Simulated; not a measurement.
System: CdCl$_{2}$, space group R-3m, 3 atoms in the primitive cell. The cell is scaled at fixed shape and fractional positions. At 25.44 Å³/atom, a = 3.879 Å, c = 17.573 Å (hexagonal axes). Method: PBEsol, built-in PAW set, no spin polarisation, no spin-orbit coupling, 8×8×8 k mesh, 420 eV cutoff, Fermi-Dirac smearing of 0.02 eV.

At 25.44 Å³/atom the lowest conduction level lies 3.19 eV (Γ) above the valence top at F.

Q: How does this level move from 23.95 Å³/atom to 26.44 Å³/atom?

A: Γ falls by 0.35 eV. A straight line against ln V has a slope of −3.5 eV at Γ.

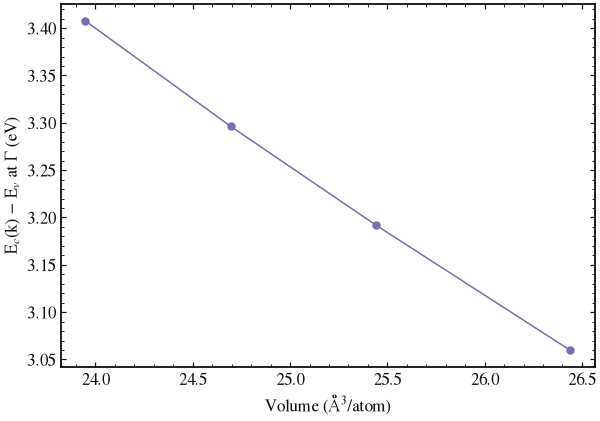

Lowest conduction level at Γ, counted from the valence-band top at F. In reduced coordinates of the cell that was run, F is (0.5, 0.5, 0).

| volume | Γ (eV) | pressure (GPa) |
| --- | --- | --- |
| 23.95 Å³/atom | 3.41 | 0.6 |
| 24.70 Å³/atom | 3.30 | −1.0 |
| 25.44 Å³/atom | 3.19 | −2.3 |
| 26.44 Å³/atom | 3.06 | −3.7 |

The PAW data sets were made with another functional. LDA, GGA and most meta-GGA functionals understate gaps.

Timing: 4 timed runs behind this (inputs of 3 atoms) took 5.4 to 6.9 s of wall time each, on one thread of Intel Xeon Platinum 8488C (Sapphire Rapids). The hosts were shared, so the times are rough. The program was a development build.
